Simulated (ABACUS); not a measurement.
## TbRh: 7 runs along one coordinate

System: TbRh (Pm-3m, 2 atoms in the cell).
Method: Kohn-Sham DFT of a periodic cell, PBE, PseudoDojo NC SR 0.4.1 PBE standard, lanthanides 3+ (f in core), spin-polarised (ABACUS 3.10.1).

The 7 runs differ only in the geometry, by an even scaling of the cell at fixed fractional positions. The structure derives from an entry of the Crystallography Open Database.

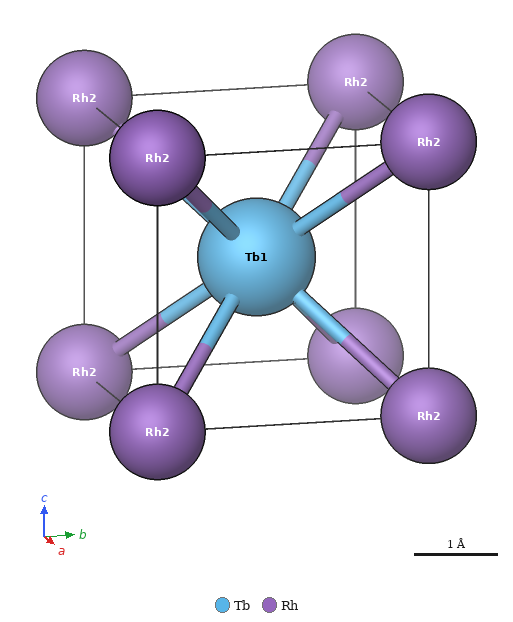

Figure 1. The structure of run 4 (ball-and-stick view of the cell of the calculation, seen slightly off an axis; atoms are numbered from 1 in the order of the input).

**The input of run 4**
```
INPUT_PARAMETERS
suffix              TbRh
calculation         scf
basis_type          pw
pseudo_dir          ./
symmetry            1
dft_functional      pbe
ecutwfc             89
pseudo_rcut         10
nspin               2
nbands              19
ks_solver           dav
smearing_method     fd
smearing_sigma      0.00367493
scf_thr             1e-08
scf_nmax            100
mixing_type         broyden
mixing_beta         0.4
cal_force           1
cal_stress          1
kpar                4
```

**File STRU of run 4**
```
ATOMIC_SPECIES
Tb 158.9254 Tb.upf
Rh 102.9055 Rh.upf

LATTICE_CONSTANT
1.8897261246

LATTICE_VECTORS
3.4170000000 0.0000000000 0.0000000000
0.0000000000 3.4170000000 0.0000000000
0.0000000000 0.0000000000 3.4170000000

ATOMIC_POSITIONS
Direct

Tb
0.0
1
0.5000000000 0.5000000000 0.5000000000 1 1 1 mag 0

Rh
0.0
1
0.0000000000 0.0000000000 0.0000000000 1 1 1 mag 0.6
```

**File KPT of run 4**
```
K_POINTS
0
Gamma
8 8 8 0 0 0
```

Command:
```bash
OMP_NUM_THREADS=1 mpirun -np 4 abacus > log
```

Run 6 differs from it as follows:
```diff
-3.4170000000 0.0000000000 0.0000000000
-0.0000000000 3.4170000000 0.0000000000
-0.0000000000 0.0000000000 3.4170000000
+3.4619656829 0.0000000000 0.0000000000
+0.0000000000 3.4619656829 0.0000000000
+0.0000000000 0.0000000000 3.4619656829
```

**Results, with one run withheld**

```tsv
run	volume per atom (Å³)	free energy per atom, from the lowest run given (meV)	pressure (GPa)
1	18.751	54.57	11.20
2	19.150	30.55	8.08
3	19.549	13.91	5.26
4	19.948	3.95	2.72
5	20.347	0.00	0.43
6	20.746	?	?
7	21.145	7.85	−3.51
```

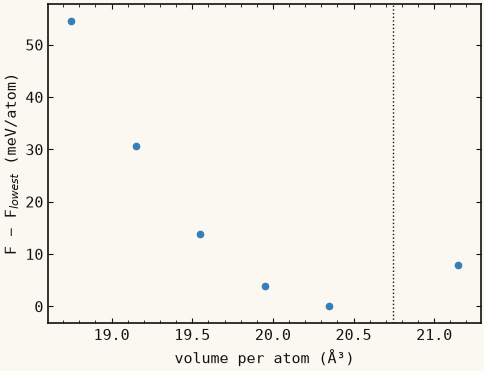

Figure 2. Free energy per atom of the runs given; the dotted line marks run 6.

Estimate the energy of run 6 from the others.

A cubic polynomial in V^(−2/3) (the Birch–Murnaghan form), fitted to the 6 runs given, misses them by under 0.01 meV per atom. With x = V^(−2/3) − 0.13668 Å⁻², it reads F = 7.1453 + 5054.3 x + 8.8082e+05 x² + 7.6317e+05 x³ (meV per atom). At run 6 it gives 1.47 meV per atom, and the run itself gives 1.48. The slope of the fit gives a pressure −dF/dV of −1.61 GPa there, and the run prints −1.64 GPa. The fit has its minimum at 20.432 Å³ per atom, where V d²F/dV² gives 109 GPa: the bulk modulus at this level, since symmetry fixes the shape and the positions.

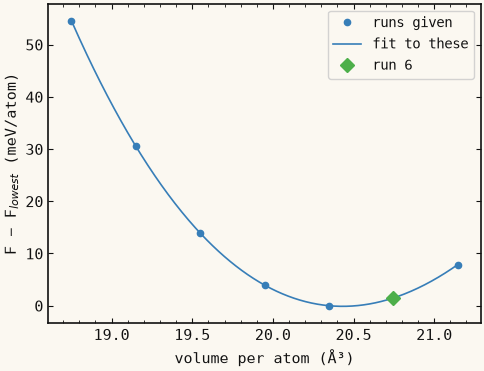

Figure 3. The fit and the withheld run.

**Some lines of the output (run 6)**
```
[...]
 E_Fermi        1.1601639860         15.7848408243
 E_Fermi        1.1031111177         15.0085967277
 E_Fermi        1.1353417787         15.4471173678
 E_Fermi        1.1330148134         15.4154573807
 E_Fermi        1.1313406167         15.3926787659
 E_Fermi        1.1308194717         15.3855882246
 E_Fermi        1.1312571841         15.3915436074
 E_Fermi        1.1312959027         15.3920704005
 E_KS(sigma->0) -319.9946795829      -4353.7509720113
 E_Fermi        1.1312768937         15.3918117705
 final etot is -4353.7588778 eV
 EFERMI = 15.391811771 eV
 TOTAL-PRESSURE: -16.418750 KBAR
 !FINAL_ETOT_IS -4353.7588777993014446 eV
```

Notes: Points of doubt noted for this run: f electrons in core.

Time and hardware: 7 timed runs behind this (PBE equation of state; inputs of 2 atoms) took 18 to 21 s of wall time each (median 19 s), on 4 MPI ranks of Intel Xeon Platinum 8488C (Sapphire Rapids). The hosts were shared with other jobs.
